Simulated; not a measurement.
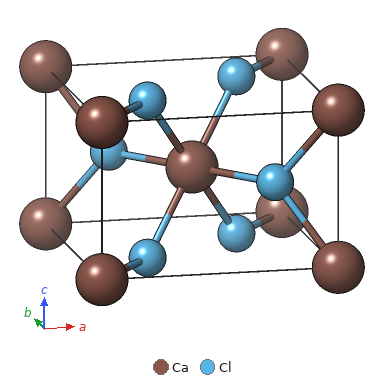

System: a slab cut from CaCl₂ (slab content Ca₃Cl₆), space group Pnnm (No. 58). The picture shows the bulk cell.

The given structure:
```yaml
crystal:
  lattice:
    - [6.19496, 0.00000, 0.00000]
    - [0.00000, 6.42181, 0.00000]
    - [0.00000, 0.00000, 4.12446]
  atoms:
    - { symbol: Ca, position: [0.00000, 0.00000, 0.00000] }
    - { symbol: Ca, position: [0.50000, 0.50000, 0.50000] }
    - { symbol: Cl, position: [0.27250, 0.33335, 0.00000] }
    - { symbol: Cl, position: [0.72750, 0.66665, 0.00000] }
    - { symbol: Cl, position: [0.77250, 0.16665, 0.50000] }
    - { symbol: Cl, position: [0.22750, 0.83335, 0.50000] }
```

Input of one of the runs behind the figure:
```
crystal:
  lattice:
    - [4.124457952, 0.0, 0.0]
    - [0.0, 6.4218095893, 0.0]
    - [0.0, 0.0, 24.0136994289]
  atoms:
    - { symbol: Cl, position: [0.5, 0.1666478801, 0.3123217238] }
    - { symbol: Ca, position: [0.0, 0.0, 0.3710118785] }
    - { symbol: Cl, position: [0.5, 0.8333521199, 0.4297020332] }
    - { symbol: Cl, position: [0.0, 0.3333521199, 0.4413098453] }
    - { symbol: Ca, position: [0.5, 0.5, 0.5] }
    - { symbol: Cl, position: [0.0, 0.6666478801, 0.5586901547] }
    - { symbol: Cl, position: [0.5, 0.1666478801, 0.5702979668] }
    - { symbol: Ca, position: [0.0, 0.0, 0.6289881215] }
    - { symbol: Cl, position: [0.5, 0.8333521199, 0.6876782762] }
basis:
  ecutwfc: 420
kpoints:
  mp_grid: { grid: [7, 4, 1] }
hamiltonian:
  xc: pbesol
scf:
  occupations: { method: gaussian, width: 0.05 }
output:
  forces: true
  eigenvalues: true
relax:
  adjacent_minimum: "off"
  f_tol: 0.02
  max_steps: 60
efield:
  axis: 3
  dipole_correction: true
```

How it was computed, with an electronic-structure code: spacing and rumpling of the atomic planes of a slab cut from the relaxed bulk cell along the Miller plane (conventional indices), bottom to top, after all atoms relax, plane waves with PAW datasets, Γ-centred k mesh. Level: PBEsol, no spin polarisation.

space group in which the indices count 58; Miller index h 1; Miller index k 0; Miller index l 0; top plane Cl; bottom plane Cl; planes 9; surface cell (1, 1); slab thickness as cut 9.01 Å; vacuum 15 Å; surface area 26.49 Å²; surface a 4.124 Å; surface b 6.422 Å; surface angle 90 °; slab atoms 9; wave cutoff 420 eV; k mesh 7×4×1; occupations Gaussian; smearing width 0.05 eV; boundary dipole corrected.

What does the calculation give for the spacing change of each pair of planes? The cases: 1–2; 2–3; 3–4; 4–5; 5–6; 6–7; 7–8; 8–9.

The least value, −0.555 Å, is that of 2–3 and 7–8, and the largest, 0.968 Å, that of 3–4 and 6–7.

```tsv
pair of planes	spacing change (Å)	spacing to next (Å)	content of the two planes
1–2	-0.156	1.253	Cl and Ca
2–3	-0.555	0.855	Ca and Cl
3–4	0.968	1.247	Cl and Cl
4–5	-0.453	0.957	Cl and Ca
5–6	-0.452	0.957	Ca and Cl
6–7	0.968	1.246	Cl and Cl
7–8	-0.555	0.855	Cl and Ca
8–9	-0.157	1.253	Ca and Cl
```

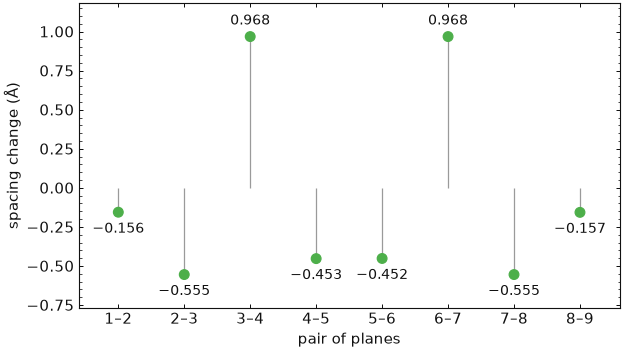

Limits of the calculation: odd k mesh can miss points on the zone edge; the slab's middle relaxes too.

Wall time of the runs: PBEsol single point (2 runs, 6 to 9 atoms), 29 to 43 s each; PBEsol cell relaxation (6 atoms), 62 s; PBEsol relaxation (9 atoms), 4.4 min. They ran on one thread (processor not recorded). The times give a sense of scale, and aren't a controlled comparison. The program was a development build.
